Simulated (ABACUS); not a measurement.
# KMnF3 (Pm-3m) in ABACUS: equation of state

Aim: energy against volume of KMnF3 in PBE, for its equilibrium volume and stiffness.

Program: ABACUS 3.10.1. These are calculated values, not measurements. Logs are shortened: lines on timing, memory, paths and dates and some standing lists are left out, and cuts for length are marked.

## Step 1: The crystal as given

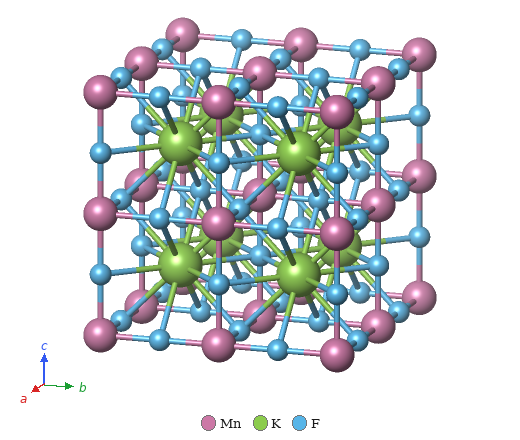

The structure, seen slightly off an axis (manganese pink, potassium green, fluorine blue).

## Step 2: Equation of state, PBE, collinear spin, ferromagnetic start, 13.82 Å³/atom (volume scaled by 0.94)

File INPUT:

```
INPUT_PARAMETERS
suffix              KMnF3
calculation         scf
basis_type          pw
pseudo_dir          ./
symmetry            1
dft_functional      pbe
ecutwfc             97
pseudo_rcut         10
nspin               2
nbands              30
ks_solver           dav
smearing_method     fd
smearing_sigma      0.00367493
scf_thr             1e-08
scf_nmax            100
mixing_type         broyden
mixing_beta         0.4
cal_force           1
cal_stress          1
kpar                4
```

File STRU:

```
ATOMIC_SPECIES
Mn 54.9380 Mn.upf
K 39.0983 K.upf
F 18.9984 F.upf

LATTICE_CONSTANT
1.8897261246

LATTICE_VECTORS
4.1037800852 0.0000000000 0.0000000000
0.0000000000 4.1037800852 0.0000000000
0.0000000000 0.0000000000 4.1037800852

ATOMIC_POSITIONS
Direct

Mn
0.0
1
0.0000000000 0.0000000000 0.0000000000 1 1 1 mag 4

K
0.0
1
0.5000000000 0.5000000000 0.5000000000 1 1 1 mag 0

F
0.0
3
0.0000000000 0.0000000000 0.5000000000 1 1 1 mag 0
0.0000000000 0.5000000000 0.0000000000 1 1 1 mag 0
0.5000000000 0.0000000000 0.0000000000 1 1 1 mag 0
```

File KPT:

```
K_POINTS
0
Gamma
6 6 6 0 0 0
```

Potentials or basis: PseudoDojo NC SR 0.4.1 PBE standard, plane waves.

The run is started by

```console
OMP_NUM_THREADS=1 mpirun -np 4 abacus > log
```

running log:

```text
ABACUS v3.10.1

               Atomic-orbital Based Ab-initio Computation at UStc

 ------------------------------------------------------------------------------------

 READING GENERAL INFORMATION
                           global_out_dir = OUT.KMnF3/
                           global_in_card = INPUT
                               pseudo_dir = ./
                              orbital_dir =
                                    DSIZE = 4
                                    GSIZE = 1

 READING UNITCELL INFORMATION
                                    ntype = 3
                  lattice constant (Bohr) = 1.88973
              lattice constant (Angstrom) = 1

 READING ATOM TYPE 1
                               atom label = Mn
                      L=0, number of zeta = 1
                      L=1, number of zeta = 1
                      L=2, number of zeta = 1
             number of atom for this type = 1
               magnetization of element 1 = 4

 READING ATOM TYPE 2
                               atom label = K
                      L=0, number of zeta = 1
                      L=1, number of zeta = 1
                      L=2, number of zeta = 1
             number of atom for this type = 1
               magnetization of element 2 = 0

 READING ATOM TYPE 3
                               atom label = F
                      L=0, number of zeta = 1
                      L=1, number of zeta = 1
                      L=2, number of zeta = 1
             number of atom for this type = 3
               magnetization of element 3 = 0

                        TOTAL ATOM NUMBER = 5
DIRECT COORDINATES
    atom                   x                   y                   z     mag                  vx                  vy                  vz
taud_Mn1            0.0000000000        0.0000000000        0.0000000000  4.0000        0.0000000000        0.0000000000        0.0000000000
taud_K1            0.5000000000        0.5000000000        0.5000000000  0.0000        0.0000000000        0.0000000000        0.0000000000
taud_F1            0.0000000000        0.0000000000        0.5000000000  0.0000        0.0000000000        0.0000000000        0.0000000000
taud_F2            0.0000000000        0.5000000000        0.0000000000  0.0000        0.0000000000        0.0000000000        0.0000000000
taud_F3            0.5000000000        0.0000000000        0.0000000000  0.0000        0.0000000000        0.0000000000        0.0000000000

                          Volume (Bohr^3) = 466.39
                             Volume (A^3) = 69.1117

 Lattice vectors: (Cartesian coordinate: in unit of a_0)
             +4.10378                  +0                  +0
                   +0            +4.10378                  +0
                   +0                  +0            +4.10378
 Reciprocal vectors: (Cartesian coordinate: in unit of 2 pi/a_0)
            +0.243678                  -0                  +0
                   -0           +0.243678                  -0
                   +0                  -0           +0.243678
 The esolver type has been set to : ksdft_pw

                PAO radial cut off (Bohr) = 10

 Read in pseudopotential file is Mn.upf
[... 217 lines left out ...]

 Make real space PAO into reciprocal space.
       max mesh points in Pseudopotential = 1001
     dq(describe PAO in reciprocal space) = 0.01
                                    max q = 1186

 number of pseudo atomic orbitals for Mn is 4
WARNING: norm of atomic wavefunction # 4 of atomic type Mn is 0.999871, renormalized

 number of pseudo atomic orbitals for K is 3
WARNING: norm of atomic wavefunction # 3 of atomic type K is 0.990334, renormalized

 number of pseudo atomic orbitals for F is 2

 -------------------------------------------
 SELF-CONSISTENT
 -------------------------------------------
                                 init_chg = atomic

 PW ALGORITHM --------------- ION=   1  ELEC=   1--------------------------------

          total magnetism (Bohr mag/cell) = 4.99996
       absolute magnetism (Bohr mag/cell) = 5.00052
                        nelec for spin up = 25
                      nelec for spin down = 20
[... 161 lines left out ...]
 Density error is 1.74570066483e-09
                          Error Threshold = 3.39470019441e-11
----------------------------------------------------------
     Energy           Rydberg                 eV
----------------------------------------------------------
 E_KohnSham     -426.3099851294      -5800.2449120555
 E_KS(sigma->0) -426.3099851262      -5800.2449120110
 E_Harris       -426.3097618962      -5800.2418748123
 E_band         -35.8197912576       -487.3532622743
 E_one_elec     -228.6571936941      -3111.0407229293
 E_Hartree      137.4687869827       1870.3588001127
 E_xc           -83.1931267212       -1131.9005578449
 E_Ewald        -251.9284516902      -3427.6624313050
 E_entropy(-TS) -0.0000000065        -0.0000000891
 E_descf        0.0000000000         0.0000000000
 E_exx          0.0000000000         0.0000000000
 E_Fermi        0.6820808235         9.2801856964
----------------------------------------------------------

 charge density convergence is achieved
 final etot is -5800.2449121 eV
 EFERMI = 9.2801856964 eV

 STATE ENERGY(eV) AND OCCUPATIONS    NSPIN == 2
SPIN UP :
 1/5 kpoint (Cartesian) = 0.0000 0.0000 0.0000 (7497 pws)
       1       -72.8510     0.00462963
       2       -41.8165     0.00462963
       3       -41.8165     0.00462963
       4       -41.8165     0.00462963
       5       -22.4665     0.00462963
       6       -16.6557     0.00462963
[... 150 lines left out ...]
      29        15.6023    6.78871e-57
      30        15.7004    9.53074e-58

SPIN DOWN :
 1/5 kpoint (Cartesian) = 0.0000 0.0000 0.0000 (7497 pws)
       1       -68.1759     0.00462963
       2       -36.8634     0.00462963
       3       -36.8634     0.00462963
       4       -36.8634     0.00462963
       5       -22.4659     0.00462963
       6       -16.4865     0.00462963
[... 22 lines left out ...]
      29        15.9283    8.33384e-61
      30        15.9283    8.33384e-61

[... levels at 4 further k points ...]

------------------------------------------------------------------------------------------
 TOTAL-FORCE (eV/Angstrom)
------------------------------------------------------------------------------------------
                       Mn1         0.0000000000         0.0000000000         0.0000000000
                        K1         0.0000000000         0.0000000000         0.0000000000
                        F1         0.0000000000         0.0000000000         0.0000000000
                        F2         0.0000000000         0.0000000000         0.0000000000
                        F3         0.0000000000         0.0000000000         0.0000000000
------------------------------------------------------------------------------------------

----------------------------------------------------------------
 TOTAL-STRESS (KBAR)
----------------------------------------------------------------
        81.7305274681        -0.0000000000         0.0000000000
         0.0000000000        81.7305274681        -0.0000000000
         0.0000000000         0.0000000000        81.7305274681
----------------------------------------------------------------
 TOTAL-PRESSURE: 81.730527 KBAR

 --------------------------------------------
 !FINAL_ETOT_IS -5800.2449120555447735 eV
 --------------------------------------------
```

stdout:

```text
ABACUS v3.10.1

               Atomic-orbital Based Ab-initio Computation at UStc

%%%%%%%%%%%%%%%%%%%%%%%%%%%%%%%%%%%%%%%%%%%%%%%%%%%%%%%%%%%%%%%%%%%%%%%%%%%%%%%%%%%%%%%%%%%%%%%%%%%%%%%%%
 Warning: the number of valence electrons in pseudopotential > 7 for Mn: [Ar] 3d5 4s2
[... 39 lines left out ...]
 TOTAL-STRESS (KBAR)
----------------------------------------------------------------
        81.7305274681        -0.0000000000         0.0000000000
         0.0000000000        81.7305274681        -0.0000000000
         0.0000000000         0.0000000000        81.7305274681
----------------------------------------------------------------
 TOTAL-PRESSURE: 81.730527 KBAR
```

It took 44 s on 4 MPI ranks of Intel Xeon at 2.60GHz (Ice Lake), shared host; peak memory 0.88 GiB.

What came out:

```yaml
Free_energy: -5800.2449 eV
Pressure: 8.2 GPa
Band_gap_on_the_k_mesh: 1.28 eV, indirect (least direct gap 2.04 eV)
Net_moment: 5.00 μB per cell
Absolute_moment: 5.01 μB per cell
```

Caveat: a cell with one magnetic atom can't hold antiferromagnetic order, which such compounds often take.

## Step 3: Equation of state, PBE, collinear spin, ferromagnetic start, 14.12 Å³/atom (volume scaled by 0.96)

INPUT is that of step 2.

Edit STRU of step 2 so:

```diff
@@ -9,5 +9,5 @@
 LATTICE_VECTORS
-4.1037800852 0.0000000000 0.0000000000
-0.0000000000 4.1037800852 0.0000000000
-0.0000000000 0.0000000000 4.1037800852
+4.1326808972 0.0000000000 0.0000000000
+0.0000000000 4.1326808972 0.0000000000
+0.0000000000 0.0000000000 4.1326808972
```

KPT is that of step 2.

Potentials or basis: PseudoDojo NC SR 0.4.1 PBE standard, plane waves.

The run is started by

```console
OMP_NUM_THREADS=1 mpirun -np 4 abacus > log
```

It took 46 s on 4 MPI ranks of Intel Xeon at 2.60GHz (Ice Lake), shared host; peak memory 0.88 GiB.

The run converged. Its results:

* Free energy: -5800.3109 eV
* Pressure: 6.2 GPa
* Band gap on the k mesh: 1.32 eV, indirect (least direct gap 2.12 eV)
* Net moment: 5.00 μB per cell
* Absolute moment: 5.01 μB per cell

Caveat: a cell with one magnetic atom can't hold antiferromagnetic order, which such compounds often take.

## Step 4: Equation of state, PBE, collinear spin, ferromagnetic start, 14.41 Å³/atom (volume scaled by 0.98)

INPUT is that of step 3.

Edit STRU of step 3 so:

```diff
@@ -9,5 +9,5 @@
 LATTICE_VECTORS
-4.1326808972 0.0000000000 0.0000000000
-0.0000000000 4.1326808972 0.0000000000
-0.0000000000 0.0000000000 4.1326808972
+4.1611830454 0.0000000000 0.0000000000
+0.0000000000 4.1611830454 0.0000000000
+0.0000000000 0.0000000000 4.1611830454
```

KPT is that of step 3.

The run is started by

```console
OMP_NUM_THREADS=1 mpirun -np 4 abacus > log
```

Run time: 46 s. Hardware: 4 MPI ranks of Intel Xeon at 2.60GHz (Ice Lake), shared host; peak memory 0.92 GiB.

It converged, with:

```
Free energy            : -5800.3597 eV
Pressure               : 4.4 GPa
Band gap on the k mesh : 1.36 eV, indirect (least direct gap 2.19 eV)
Net moment             : 5.00 μB per cell
Absolute moment        : 5.01 μB per cell
```

Caveat: a cell with one magnetic atom can't hold antiferromagnetic order, which such compounds often take.

(Continued in part 2 of 2.)
